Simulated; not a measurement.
System: ZnCdS2, space group P-4m2 (No. 115), 4 atoms in the cell, relaxed with r2SCAN; a = 3.957 Å, c = 5.701 Å (tetragonal axes). Starting point: PBE, built-in PAW set, no spin polarisation, no spin-orbit coupling, 4×4×4 k mesh, 420 eV cutoff, fixed occupations. Many-body step: G0W0 with empty bands 266, screening cutoff 120 eV and frequency treatment contour deformation.

In PBE the smallest gap over these k points is 1.44 eV, with direct gaps of 1.44 eV at Γ, 3.54 eV at R and 5.36 eV at M.

### What does G0W0 give?

Over the k points that were corrected, the smallest gap goes from 1.44 eV in PBE (direct at Γ) to 2.37 eV in G0W0 (direct at Γ), a change of +0.93 eV (+65 %). Counted from the valence top, the lowest empty level moves by +0.93 eV at Γ, +1.03 eV at R and +0.77 eV at M; over the 7 points that were corrected the shifts run from +0.77 to +1.14 eV: a spread of 0.37 eV on a mean of 0.98 eV, so one scissor shift doesn't describe this level. Only two empty levels a point were corrected, so a higher one could drop under them. The top filled level also moves against the valence top, by −0.09 eV at M. Down to 2.0 eV under the top, the filled levels drop by about 0.05 eV more for each eV of depth, so the valence band is stretched by about 5 %.

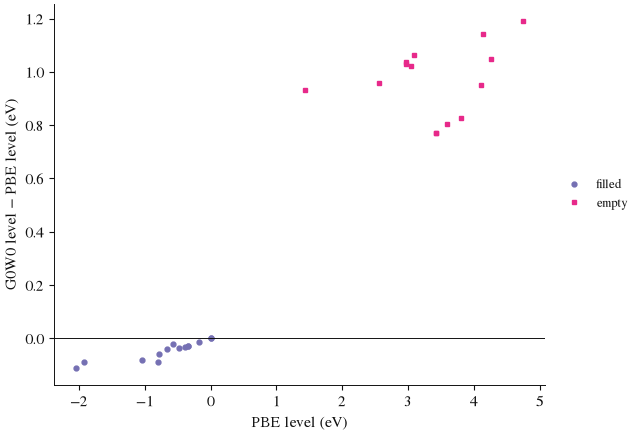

Change of each level from PBE to G0W0 against its PBE energy, both sets counted from their own valence top.

```csv
k point,PBE direct gap (eV),G0W0 direct gap (eV)
Γ,1.44,2.37
R,3.54,4.60
M,5.36,6.22
```

The filled d shell of Cd and Zn makes such GW gaps lie low. The k mesh is thin for GW. The cell comes from a database of computed structures, and whether it is the stable form of this composition wasn't checked. Bands, cutoffs and mesh are finite, so these values aren't at the basis limit.

Timing: the run behind this (4 atoms in its input) took 8.2 min of wall time on 2 threads of Arm Neoverse N1, with a peak memory of 0.87 GiB. Command: `dft run input.yaml --threads 2 --pin off --max-ram 2211MiB --backend cpu --events-out ev --progress --plain --runs-dir out`. The host was shared, so the time is rough. The program was a development build.
